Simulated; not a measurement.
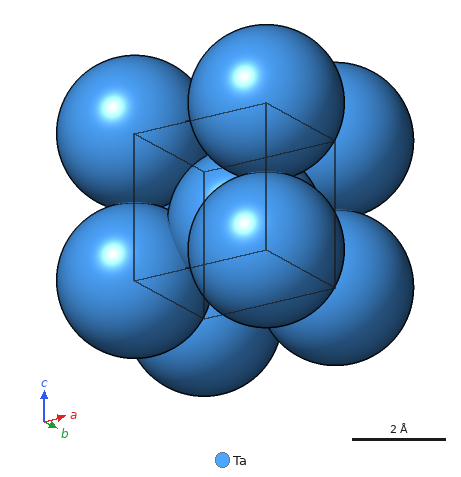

The crystal in a space-filling representation, seen from a general direction. The lines enclose the conventional unit cell; boundary atoms appear with their images.

Notes on the structure:

The element is tantalum. Space group R-3m (No. 166), lattice rhombohedral (trigonal R). The cell holds three atoms. Ta bonds to six Ta at about 2.8 Å. Some metal-metal contacts may not be counted.

The cell started as a structure as deposited in the Crystallography Open Database. The cell was then strained or its atoms displaced on purpose. A calculation with the program used it as input.

Time and hardware: the PBEsol single point behind this needed 10 s on one thread of Intel Xeon at 2.7 GHz, with a peak memory of 0.5 GiB. The host was shared, so the time is rough. The program was a development build.
